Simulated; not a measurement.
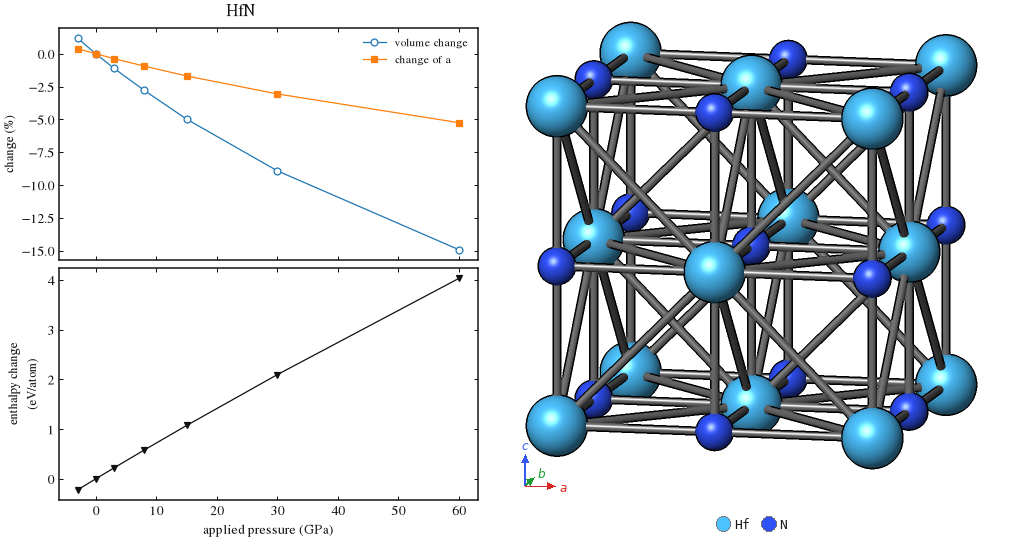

Plotted: volume change, change of a and enthalpy change against applied pressure for HfN, space group Fm-3m (No. 225). The conventional cell is drawn beside the plot.

Starting cell:
```xyz
2
Lattice="0.0000 2.2739 2.2739 2.2739 0.0000 2.2739 2.2739 2.2739 0.0000" Properties=species:S:1:pos:R:3 pbc="T T T"
Hf    0.0000    0.0000    0.0000
N     2.2739    2.2739    2.2739
```

Method: volume, enthalpy and cell of a crystal along a series of hydrostatic pressures at zero temperature, keeping its symmetry; changes are against the given cell; the k mesh follows the cell and the gap; plane waves with PAW datasets, Γ-centred k mesh; energies extrapolated to zero smearing. Level: PBE, no spin polarisation.

wave cutoff 420 eV; occupations Gaussian; k mesh at zero pressure 16×16×16; smearing width at zero pressure 0.1 eV.

The change of b equals the change of a; the change of c equals the change of a.

Question: What does the volume change do across the range?

Answer: It falls from 1.18 % at applied pressure −3 GPa to −14.93 % at 60 GPa.

Question: How does the change of a vary with applied pressure?

Answer: It falls from 0.39 % at applied pressure −3 GPa to −5.25 % at 60 GPa.

Question: How does the enthalpy change vary with applied pressure?

Answer: It rises from −0.22 eV/atom at applied pressure −3 GPa to 4.03 eV/atom at 60 GPa.

Question: Is there a gap?

Answer: No, the levels on the k mesh show a metal at every point.

Keep in mind: far from the equilibrium volume; no spin polarisation, a magnetic state may lie lower; odd electron count without spin.

Timing: 7 timed runs behind this (inputs of 2 atoms) needed 11 to 34 s of wall time each (median 16 s), on one thread of Arm Neoverse V1 or Intel Xeon at 2.7 GHz. Of these: PBE cell relaxation, 34 s. Launch command: `dft run input.yaml --threads 1 --pin off --max-ram 2560MiB --backend cpu --events-out ev --progress --plain --runs-dir out`. The hosts were shared, so the times are rough. The program was a development build.
